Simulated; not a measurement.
# ScAl₂N₃: a changed input and its effect

System: ScAl₂N₃ (Cmc2₁, 12 atoms in the cell).
Method of run 1: DFT PBE, scalar-relativistic, plane waves, PAW, no spin polarisation.

The structure was made by swapping elements on the sites of another compound; it need not be a known phase. Text and figures count atoms from 1; the logs count them from 0 in places.

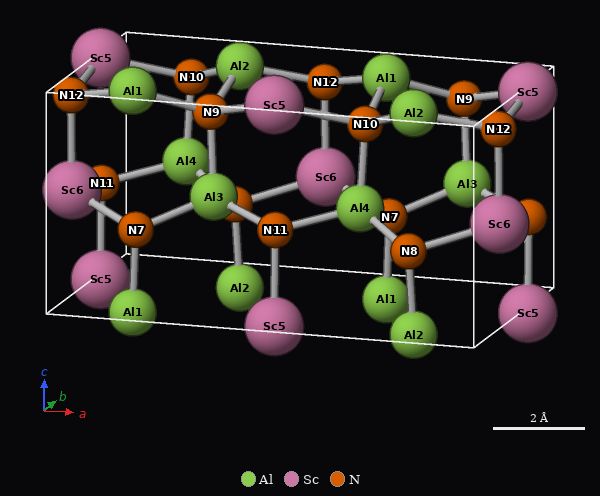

Figure 1. The structure as given in the input (ball-and-stick view of the cell 2 times as large as that of the calculation, set on its symmetry axes, seen slightly off an axis; atoms are numbered from 1 in the order of the input). An atom can appear more than once, as a periodic image. Near neighbours in the periodic cell (some may lie outside the picture): Al has 4 N at 1.90 to 1.93 Å; Sc has 4 N at 2.10 to 2.17 Å; N has 3 Al at 1.90 Å and 1 Sc at 2.10 Å; N has 2 Al at 1.93 Å and 2 Sc at 2.12 to 2.17 Å.

**Input, run 1**
```yaml
crystal:
  lattice:
    - [4.9383324416, -2.8402854886, 0.0]
    - [4.9383324416, 2.8402854886, 0.0]
    - [0.0, 0.0, 5.02158809]
  atoms:
    - { symbol: Al, position: [0.0067541035, 0.3356862303, 0.9887047968] }
    - { symbol: Al, position: [0.6643137697, 0.9932458965, 0.9887047968] }
    - { symbol: Al, position: [0.9932458965, 0.6643137697, 0.4887047968] }
    - { symbol: Al, position: [0.3356862303, 0.0067541035, 0.4887047968] }
    - { symbol: Sc, position: [0.3223234425, 0.6776765575, 0.9723605916] }
    - { symbol: Sc, position: [0.6776765575, 0.3223234425, 0.4723605916] }
    - { symbol: "N", position: [0.0293445066, 0.3324798313, 0.367245713] }
    - { symbol: "N", position: [0.6675201687, 0.9706554934, 0.367245713] }
    - { symbol: "N", position: [0.9706554934, 0.6675201687, 0.867245713] }
    - { symbol: "N", position: [0.3324798313, 0.0293445066, 0.867245713] }
    - { symbol: "N", position: [0.3091304088, 0.6908695912, 0.4037383584] }
    - { symbol: "N", position: [0.6908695912, 0.3091304088, 0.9037383584] }
basis:
  ecutwfc: 420
kpoints:
  mp_grid: { grid: [6, 6, 6] }
  band_path: { path: [VBM, CBM], npoints: 2 }
hamiltonian:
  xc: pbe
scf:
  occupations: { method: gaussian, width: 0.02 }
output:
  forces: true
  stress: true
  eigenvalues: true
checkpoint:
  read: start.run
  write: ck
  compress: false
  write_wavefunctions: false
  write_every: 100000
```

Launched with:
```bash
dft run input.yaml --threads 2 --pin off --max-ram 5120MiB --backend cpu --events-out ev --progress --plain --runs-dir out
```

Hardware: 2 threads of Intel Xeon @ 2.50GHz (Skylake/Cascade Lake), 189 GiB of memory available, shared host.

**Output, shortened to warnings, some set-up lines, iterations and results (run 1)**
```
Basis set: ecut = 420 eV, 2789 PW (Γ), exchange–correlation on 80×80×72 points (8 copies of the dense FFT grid, shifted against one another)
Symmetry: 4 space group operations
k-points: 52 of 216 (time reversal used)
Initial density: read from a saved state, or passed on in memory by an earlier SCF of this step, an earlier step, the calling program or the single point that the run made first
[...]
SCF iter   1: F=—  HF=-8742.964784 eV  |F-HF|=—  |Δ(HF+E_count)|=         —  Δρ=1.38e-6  dr2=2.37e-9  ethr=3.32e-7  ⟨swp⟩=3.0  Hψ=15312  notcnv=0
SCF iter   2: F=—  HF=-8742.964786 eV  |F-HF|=—  |Δ(HF+E_count)|=   1.47e-6  Δρ=1.02e-6  dr2=1.26e-9  ethr=3.71e-12  ⟨swp⟩=3.0  Hψ=4812  notcnv=0
SCF iter   3: F=-8742.964786 eV  HF=-8742.964786 eV  |F-HF|=3.31e-10  |Δ(HF+E_count)|=  2.29e-10  Δρ=5.70e-7  dr2=3.98e-10  ethr=1.97e-12  ⟨swp⟩=1.0  Hψ=2288  notcnv=0
SCF iter   4: F=-8742.964786 eV  HF=-8742.964786 eV  |F-HF|=8.00e-11  |Δ(HF+E_count)|=  8.00e-11  Δρ=2.78e-7  dr2=9.62e-11  ethr=1.00e-12  ⟨swp⟩=1.0  Hψ=2288  notcnv=0
SCF iter   5: F=-8742.964786 eV  HF=-8742.964786 eV  |F-HF|=5.09e-11  |Δ(HF+E_count)|=  1.09e-11  Δρ=2.26e-7  dr2=6.36e-11  ethr=1.00e-12  ⟨swp⟩=1.0  Hψ=2288  notcnv=0
SCF iter   6: F=-8742.964786 eV  HF=-8742.964786 eV  |F-HF|=3.27e-11  |Δ(HF+E_count)|=  3.64e-12  Δρ=1.82e-7  dr2=4.11e-11  ethr=1.00e-12  ⟨swp⟩=1.0  Hψ=2288  notcnv=0
SCF iter   7: F=-8742.964786 eV  HF=-8742.964786 eV  |F-HF|=7.28e-12  |Δ(HF+E_count)|=  7.28e-12  Δρ=6.60e-8  dr2=5.35e-12  ethr=1.00e-12  ⟨swp⟩=1.0  Hψ=4784  notcnv=0
SCF 1 converged in 7 iterations: F = -8742.964786 eV  dr2 = 5.35e-12
NSCF: frozen V_eff on 52 k-points
NSCF: frozen V_eff on 52 k-points
NSCF: frozen V_eff on 38 k-points
NSCF: frozen V_eff on 10 k-points
NSCF: frozen V_eff on 10 k-points
NSCF: frozen V_eff on 10 k-points
NSCF: frozen V_eff on 5 k-points
NSCF: frozen V_eff on 3 k-points
SCF converged after 7 iterations
Free energy (F): -8742.964786 eV
Harris-Foulkes:  -8742.964786 eV  (|F-HF|=7.28e-12)
Internal energy: -8742.964786 eV  (E = F + TS)
E sigma→0 (E₀):  -8742.964786 eV
Fermi energy:    9.158036 eV
--- Per-component energies (eV) ---
  E_band       = -239.887665
  E_kinetic    = 1422.341030
  E_local      = -3162.829900  (includes V_loc(G=0)·N_el)
  E_nonlocal   = 472.483982
  E_hartree    = 1117.279742
  E_xc         = -738.986184
  E_vxc        = -846.629574  (∫ρ·V_xc dr)
  E_paw        = -4543.589465  (= ΣΔE_a)
  E_vpaw       = -359.813240  (= ΣTr[D̂ρ^β])
  E_aug_tail   = 0.000606  (compensation charges beyond the density's cutoff)
  E_ewald      = -3309.664597
  E_smearing   = -0.000000  (= −TS)
  E_closure    = 0.000000  (closes the sum)
  Σ components = -8742.964786   (vs F -8742.964786, Δ=0.00e0)
--- Forces (eV/Å), atoms counted from 1 ---
  atom   1  Al    -0.00238715    -0.00013958    -0.00198099
  atom   2  Al     0.00238715    -0.00013958    -0.00198099
  atom   3  Al     0.00238715     0.00013958    -0.00198099
  atom   4  Al    -0.00238715     0.00013958    -0.00198099
  atom   5  Sc     0.00000000     0.00513105    -0.00762806
  atom   6  Sc     0.00000000    -0.00513105    -0.00762806
  atom   7  N      0.00190779    -0.00098923     0.00283655
  atom   8  N     -0.00190779    -0.00098923     0.00283655
  atom   9  N     -0.00190779     0.00098923     0.00283655
  atom  10  N      0.00190779     0.00098923     0.00283655
  atom  11  N      0.00000000     0.00200609     0.00587444
  atom  12  N      0.00000000    -0.00200609     0.00587444
  max |Σ_I F_I| component: 8.50e-5 eV/Å
--- Stress (GPa, compression-positive) ---
       -0.002287       0.000000       0.000000
        0.000000       0.001317       0.000000
        0.000000       0.000000       0.008980
  P = ⅓ Tr σ = 0.0027 GPa (0.027 kbar)
```

For run 2 the input was changed thus:
```diff
-  band_path: { path: [VBM, CBM], npoints: 2 }
+  max_iter: 80
-checkpoint:
-  read: start.run
-  write: ck
-  compress: false
-  write_wavefunctions: false
-  write_every: 100000
+magnetization:
+  spin_polarized: true
+  initial_magnetization: 1
```

What does this change do to the results?

The energy is the same within 0.01 meV per atom. With spin allowed, the absolute moment of the cell comes to 0.00 μB.

**Output, shortened to warnings, some set-up lines, iterations and results (run 2)**
```
WARN: the starting moments were not kept: the SCF closed with an absolute magnetisation of 3.0e-7 μB, where they sum to 1 μB in size (12 sites). That is at most 0.1 of that sum. Measured as dr2_m measures the in/out step, that magnetisation stands 8.2e-15 eV from none, at or under the dr2_threshold of 1.0e-7 eV: it is no larger than a step whose dr2_m would equal this threshold. The system may …
Basis set: ecut = 420 eV, 2789 PW (Γ), exchange–correlation on 80×80×72 points (8 copies of the dense FFT grid, shifted against one another)
Symmetry: 4 space group operations
k-points: 52 of 216 (time reversal used)
Initial density: superposition of atomic densities (chi_scale 0.1, normalization cell, long waves kept (reshape's long-wave potential 0.04 eV rms))
[...]
SCF iter   1: F=—  HF=-8703.175986 eV  |F-HF|=—  |Δ(HF+E_count)|=         —  Δρ=4.46e-2 (↑4.46e-2 ↓4.04e-2)  dr2=1.92e1  dr2_m=2.77e-2  M=1.000 μB ∫|m|=1.000 μB  β_m=0.30  …
SCF iter   2: F=—  HF=-8722.402739 eV  |F-HF|=—  |Δ(HF+E_count)|=         —  Δρ=3.40e-2 (↑2.71e-2 ↓3.40e-2)  dr2=9.17e0  dr2_m=4.19e-2  M=0.000 μB ∫|m|=0.049 μB  β_m=0.30  …
SCF iter   3: F=—  HF=-8732.334147 eV  |F-HF|=—  |Δ(HF+E_count)|=    9.93e0  Δρ=2.40e-2 (↑2.00e-2 ↓2.40e-2)  dr2=4.19e0  dr2_m=2.10e-2  M=0.000 μB ∫|m|=0.041 μB  β_m=0.61  …
SCF iter   4: F=—  HF=-8742.820661 eV  |F-HF|=—  |Δ(HF+E_count)|=    1.05e1  Δρ=8.36e-3 (↑8.36e-3 ↓8.15e-3)  dr2=3.05e-1  dr2_m=2.99e-4  M=0.000 μB ∫|m|=0.011 μB  β_m=0.77  …
SCF iter   5: F=—  HF=-8742.958680 eV  |F-HF|=—  |Δ(HF+E_count)|=   1.38e-1  Δρ=2.22e-3 (↑2.22e-3 ↓2.22e-3)  dr2=4.24e-2  dr2_m=2.25e-6  M=0.000 μB ∫|m|=0.002 μB  β_m=0.81  …
SCF iter   6: F=—  HF=-8742.956418 eV  |F-HF|=—  |Δ(HF+E_count)|=   2.26e-3  Δρ=8.29e-4 (↑7.90e-4 ↓8.29e-4)  dr2=3.54e-3  dr2_m=1.78e-6  M=0.000 μB ∫|m|=0.001 μB  β_m=0.83  …
SCF iter   7: F=—  HF=-8742.964128 eV  |F-HF|=—  |Δ(HF+E_count)|=   7.71e-3  Δρ=2.78e-4 (↑2.78e-4 ↓2.78e-4)  dr2=6.45e-4  dr2_m=8.17e-9  M=0.000 μB ∫|m|=0.000 μB  β_m=0.92  …
SCF iter   8: F=—  HF=-8742.964409 eV  |F-HF|=—  |Δ(HF+E_count)|=   2.81e-4  Δρ=5.46e-5 (↑5.32e-5 ↓5.46e-5)  dr2=1.52e-5  dr2_m=1.44e-8  M=0.000 μB ∫|m|=0.000 μB  β_m=0.96  …
SCF iter   9: F=—  HF=-8742.964784 eV  |F-HF|=—  |Δ(HF+E_count)|=   3.75e-4  Δρ=2.86e-5 (↑2.86e-5 ↓2.82e-5)  dr2=3.80e-6  dr2_m=2.02e-10  M=0.000 μB ∫|m|=0.000 μB  β_m=0.88  …
SCF iter  10: F=—  HF=-8742.964785 eV  |F-HF|=—  |Δ(HF+E_count)|=   1.44e-6  Δρ=8.16e-6 (↑8.16e-6 ↓8.07e-6)  dr2=4.84e-7  dr2_m=1.27e-10  M=0.000 μB ∫|m|=0.000 μB  β_m=0.91  …
SCF iter  11: F=—  HF=-8742.964786 eV  |F-HF|=—  |Δ(HF+E_count)|=   3.69e-7  Δρ=1.37e-6 (↑1.37e-6 ↓1.33e-6)  dr2=1.11e-8  dr2_m=7.10e-12  M=0.000 μB ∫|m|=0.000 μB  β_m=0.96  …
SCF iter  12: F=-8742.964786 eV  HF=-8742.964786 eV  |F-HF|=8.19e-11  |Δ(HF+E_count)|=   1.13e-8  Δρ=3.06e-7 (↑3.03e-7 ↓3.06e-7)  dr2=3.93e-10  dr2_m=5.14e-14  M=0.000 μB …
SCF 1 converged in 12 iterations: F = -8742.964786 eV  dr2 = 3.93e-10
WARN: the starting moments were not kept: the SCF closed with an absolute magnetisation of 3.0e-7 μB, where they sum to 1 μB in size (12 sites). That is at most 0.1 of that sum. Measured as dr2_m measures the in/out step, that magnetisation stands 8.2e-15 eV from none, at or under the dr2_threshold …
SCF converged after 12 iterations
Magnetization: 0.0000 μB (32.0000 up, 32.0000 down)
Absolute magnetization: 0.0000 μB (∫|ρ↑−ρ↓|, with the PAW one-centre terms)
Spin contamination: 0.0000 ħ² per cell (⟨S²⟩ above its minimum at these occupations)
Per-site moments (μB) at R_I (Å): [(3.9015282083937906e-9, 0.7823350913061737), (3.901528152051643e-9, 0.782335091306174), (3.90152818964334e-9, 0.7823350913061741), (3.901528142974991e-9, 0.7823350913061737), (2.7967681753906876e-9, 0.8664646748967261), (2.7967680482458004e-9, 0.8664646748967261), …
Free energy (F): -8742.964786 eV
Harris-Foulkes:  -8742.964786 eV  (|F-HF|=8.19e-11)
Internal energy: -8742.964786 eV  (E = F + TS)
E sigma→0 (E₀):  -8742.964786 eV
[...]
```

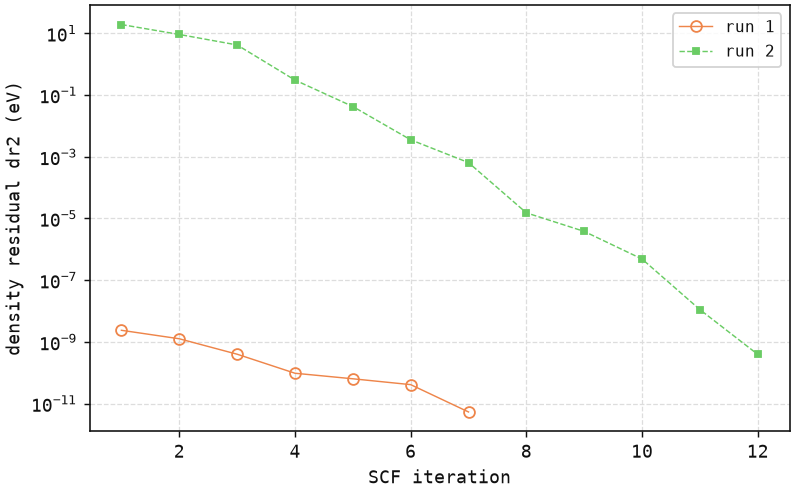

Figure 2. Convergence of the two runs: density residual dr2 against the SCF iteration. Run 1 takes 7 iterations in all, and run 2 takes 12.

**The two runs side by side**

```csv
quantity,run 1,run 2
outcome,converged,converged
free energy per atom (eV),−728.5804,−728.5804
gap on the mesh (eV),2.99,2.99
pressure (GPa),0.00,0.00
largest force (eV/Å),0.009,0.009
irreducible k-points,52,52
plane waves at Γ,2789,2789
net moment of the cell (μB),–,0.00
absolute moment of the cell (μB),–,0.00
wall time (shared host),74 s,1.7 min
```

For run 2: The input was spoiled on purpose: a spin that needn't suit the system (`magnetization`). It hardly changed the energy here: the run converged to that of the sound run within 1 meV per atom. Warnings: starting moments were lost or changed.
